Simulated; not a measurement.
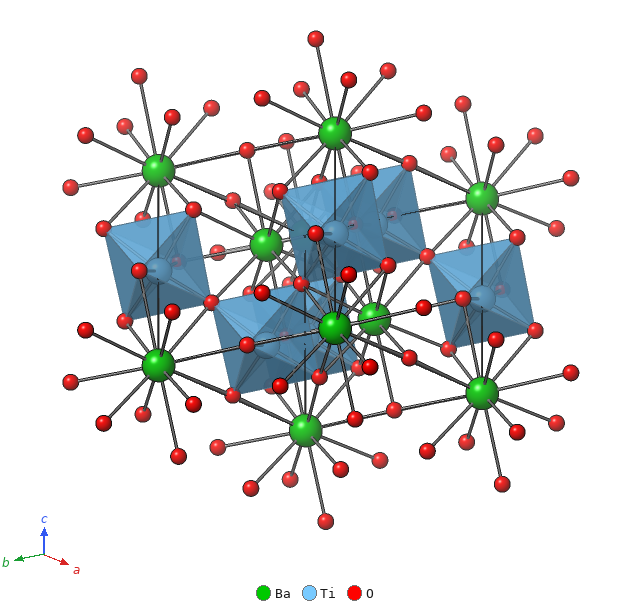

View from a general direction, drawn as a polyhedral model. The conventional unit cell is drawn as a box. Some atoms of the next cells are drawn as well.

The composition is BaTiO3.

What does the coordination shell of Ti look like?

Each Ti has six O in a distorted octahedral arrangement.

Which atoms are bonded to Ba?

Each Ba has twelve O in a cuboctahedral arrangement.

What is the topology of the bonding, in broad terms?

The bonds build a three-dimensional framework.

Name the polyhedra and say how they connect.

The polyhedra are TiO6 octahedra; they share corners.

The model was built from a structure as deposited in the Crystallography Open Database. Earlier steps of the study may have refined or changed the cell and positions. It was run through an electronic-structure code as a DFT input.

A run of the calculation behind this (5 atoms in its input) needed 15 s of wall time on 4 threads of Intel Xeon Platinum 8259CL (Skylake/Cascade Lake), with a peak memory of 0.83 GiB. The host was shared with other jobs. The program was a development build.
